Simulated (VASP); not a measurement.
# Energy of Bi2S2O along an even scaling of the cell

System: Bi2S2O (P4/nmm, 10 atoms in the cell).
Method: Kohn-Sham DFT of a periodic cell, PBEsol, VASP PAW PBE potentials, recommended, no spin polarisation (VASP 6.6.1).

The 7 runs differ only in the geometry, by an even scaling of the cell at fixed fractional positions. The structure derives from a Materials Project entry.

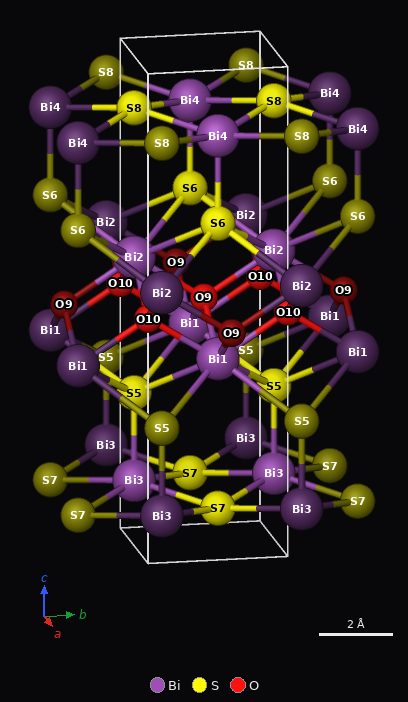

Figure 1. The structure of run 4 (ball-and-stick view of the cell of the calculation, seen slightly off an axis; neighbours outside the cell are drawn fainter; atoms are numbered from 1 in the order of the input).

**INCAR of run 4**
```
PREC = Accurate
ENCUT = 520
EDIFF = 1E-7
ISMEAR = -1
SIGMA = 0.05
LREAL = F
LASPH = T
NELM = 60
ALGO = Normal
ISIF = 2
LWAVE = F
LCHARG = F
GGA = PS
NBANDS = 59
KPAR = 4
```

**KPOINTS of run 4**
```
Automatic mesh
0
Gamma
  7 7 2
```

**POSCAR of run 4**
```
Bi2S2O
1.0
    3.9541013900      0.0000000000      0.0000000000
    0.0000000000      3.9541013900      0.0000000000
    0.0000000000      0.0000000000     14.0505795800
Bi S O
4 4 2
Direct
    0.0000000000      0.5000000000      0.4109068600
    0.5000000000      0.0000000000      0.5890931400
    0.5000000000      0.0000000000      0.1335041700
    0.0000000000      0.5000000000      0.8664958300
    0.5000000000      0.0000000000      0.3125124800
    0.0000000000      0.5000000000      0.6874875200
    0.0000000000      0.5000000000      0.1056865900
    0.5000000000      0.0000000000      0.8943134100
    0.5000000000      0.5000000000      0.5000000000
    0.0000000000      0.0000000000      0.5000000000
```

Command:
```bash
cat potpaw_PBE.64/Bi_d/POTCAR potpaw_PBE.64/S/POTCAR potpaw_PBE.64/O/POTCAR > POTCAR
mpirun -np 4 vasp_std > vasp.out
```

Run 6 differs from it as follows:
```diff
-    3.9541013900      0.0000000000      0.0000000000
-    0.0000000000      3.9541013900      0.0000000000
-    0.0000000000      0.0000000000     14.0505795800
+    4.0061350069      0.0000000000      0.0000000000
+    0.0000000000      4.0061350069      0.0000000000
+    0.0000000000      0.0000000000     14.2354768306
```

**Results, with one run withheld**

```tsv
run	volume per atom (Å³)	free energy per atom, from the lowest run given (meV)	pressure (GPa)	gap on the mesh (eV)
1	20.650	14.18	4.67	1.04
2	21.089	4.19	2.44	1.06
3	21.529	0.00	0.44	1.08
4	21.968	1.00	−1.36	1.09
5	22.407	6.68	−2.96	1.10
6	22.847	?	?	?
7	23.286	30.11	−5.68	1.10
```

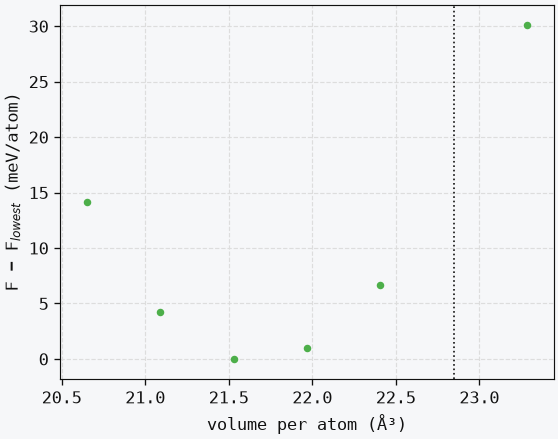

Figure 2. Free energy per atom of the runs given; the dotted line marks run 6.

Fit the runs given and predict run 6.

A cubic polynomial in V^(−2/3) (the Birch–Murnaghan form), fitted to the 6 runs given, misses them by at most 0.01 meV per atom. With x = V^(−2/3) − 0.12817 Å⁻², it reads F = 0.019296 − 890.7 x + 8.2796e+05 x² + 1.3865e+06 x³ (meV per atom). At run 6 it gives 16.53 meV per atom, and the run itself gives 16.53. The slope of the fit gives a pressure −dF/dV of −4.30 GPa there, and the run prints −4.40 GPa. The two needn't agree exactly: the fit is approximate, and the printed stress carries an error of its own. The fit has its minimum at 21.657 Å³ per atom, where V d²F/dV² gives 90.4 GPa. Cell shape and fractional positions are held, so this is the stiffness under even scaling; the relaxed bulk modulus wasn't computed and can be far lower in a crystal of layers, chains or molecules like this one. The gap on the mesh goes, without turning, from 1.04 eV in run 1 to 1.10 eV in run 7; run 6 has 1.10 eV. These are gaps of this functional on this mesh, which can miss the band edges; they aren't the measured gap.

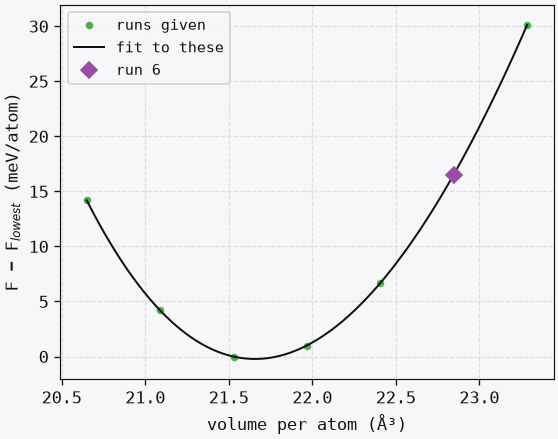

Figure 3. The fit and the withheld run.

**OSZICAR and lines of OUTCAR (run 6)**
```
N       E                     dE             d eps       ncg     rms          rms(c)
DAV:   1     0.116428859827E+04    0.11643E+04   -0.45963E+04  2368   0.181E+03
DAV:   2     0.143897496803E+03   -0.10204E+04   -0.98648E+03  2408   0.497E+02
DAV:   3    -0.429112021715E+02   -0.18681E+03   -0.17633E+03  2846   0.215E+02
DAV:   4    -0.568330766718E+02   -0.13922E+02   -0.13593E+02  2792   0.572E+01
DAV:   5    -0.575146144891E+02   -0.68154E+00   -0.67880E+00  3097   0.128E+01    0.140E+01
DAV:   6    -0.521965787245E+02    0.53180E+01   -0.19553E+01  3564   0.303E+01    0.770E+00
DAV:   7    -0.520731158183E+02    0.12346E+00   -0.36599E+00  2695   0.829E+00    0.501E+00
DAV:   8    -0.520993590541E+02   -0.26243E-01   -0.12847E+00  2872   0.430E+00    0.177E+00
DAV:   9    -0.520616272710E+02    0.37732E-01   -0.14049E-01  3098   0.214E+00    0.414E-01
DAV:  10    -0.520640006533E+02   -0.23734E-02   -0.39587E-02  2824   0.883E-01    0.134E-01
DAV:  11    -0.520642517499E+02   -0.25110E-03   -0.27987E-03  3458   0.223E-01    0.855E-02
DAV:  12    -0.520643270900E+02   -0.75340E-04   -0.36887E-04  3056   0.821E-02    0.261E-02
DAV:  13    -0.520643347497E+02   -0.76597E-05   -0.38543E-05  3042   0.287E-02    0.158E-02
DAV:  14    -0.520643346735E+02    0.76216E-07   -0.39993E-06  2872   0.957E-03    0.953E-03
DAV:  15    -0.520643345409E+02    0.13258E-06   -0.22796E-06  2709   0.677E-03    0.297E-03
DAV:  16    -0.520643344317E+02    0.10916E-06   -0.25516E-07  2184   0.262E-03    0.187E-03
DAV:  17    -0.520643344763E+02   -0.44600E-07   -0.87683E-08  1493   0.152E-03
   1 F= -.52064334E+02 E0= -.52064333E+02  d E =-.297783E-05
[... from OUTCAR:]
  free energy    TOTEN  =       -52.06433448 eV
  energy without entropy =      -52.06433150  energy(sigma->0) =      -52.06433299
 E-fermi :   5.5401     XC(G=0):  -9.9961     alpha+bet :-11.0786
  free  energy   TOTEN  =       -52.0643344763 eV
  energy  without entropy=      -52.0643314985  energy(sigma->0) =      -52.06433299
```

Notes: Spin–orbit coupling is left out, which matters for Bi.

Wall-clock times with 10 atoms in the input: PBEsol equation of state (6 runs), 49 to 57 s each; PBEsol single point, 57 s. They ran on 4 MPI ranks of AMD EPYC 9R45 (Zen 5). Each time covers all that its run computed. The hosts were shared, so the times are rough.
